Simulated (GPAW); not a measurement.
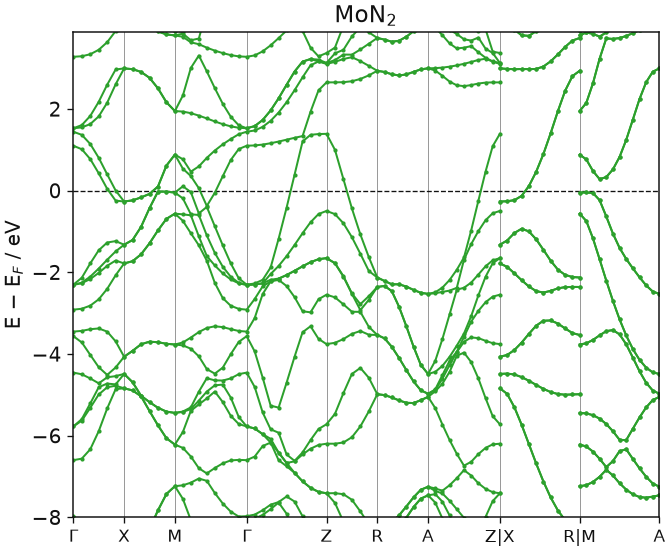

Band structure. Energies are counted from the Fermi level.

### What lattice type does the k path imply?

A primitive tetragonal lattice: the path Γ–X–M–Γ–Z–R–A–Z|X–R|M–A runs through the special points of its Brillouin zone.

System: MoN$_{2}$, space group P4/mbm (No. 127), 6 atoms in the cell.

```cif
data_structure
_symmetry_space_group_name_H-M 'P 1'
_symmetry_Int_Tables_number 1
_cell_length_a 4.3481
_cell_length_b 4.3481
_cell_length_c 2.7675
_cell_angle_alpha 90.000
_cell_angle_beta 90.000
_cell_angle_gamma 90.000
_cell_volume 52.32
loop_
_atom_site_label
_atom_site_type_symbol
_atom_site_fract_x
_atom_site_fract_y
_atom_site_fract_z
_atom_site_occupancy
Mo1 Mo 0.00000 0.00000 0.00000 1
Mo2 Mo 0.50000 0.50000 0.00000 1
N1 N 0.61165 0.88835 0.50000 1
N2 N 0.38835 0.11165 0.50000 1
N3 N 0.11165 0.61165 0.50000 1
N4 N 0.88835 0.38835 0.50000 1
```

Method: PBEsol, Mo d U = 4 eV, PAW data sets generated in the run's folder for this functional, no spin polarisation, no spin-orbit coupling, 5×5×7 k mesh, 800 eV cutoff, Fermi-Dirac smearing of 0.05 eV (GPAW).

### Metal, semiconductor or insulator?

A metal: bands cross the Fermi level along this path.

### Which levels at R lie nearest to the Fermi level?

At R the nearest levels lie 2.13 eV below and 2.94 eV above the Fermi level.

The k mesh is thin for a metal, so its Fermi level is uncertain. The cell is at −7 GPa in this functional. Most measured crystals of this composition in the Crystallography Open Database have another space group (No. 160). Bands are joined in order of energy, so crossings between the computed points show as kinks or gaps.

Cost: the PBEsol+U band structure behind this (6 atoms in its input) needed 2.9 min of wall time on one thread of Arm Neoverse V2. The host was shared, so the time is rough.
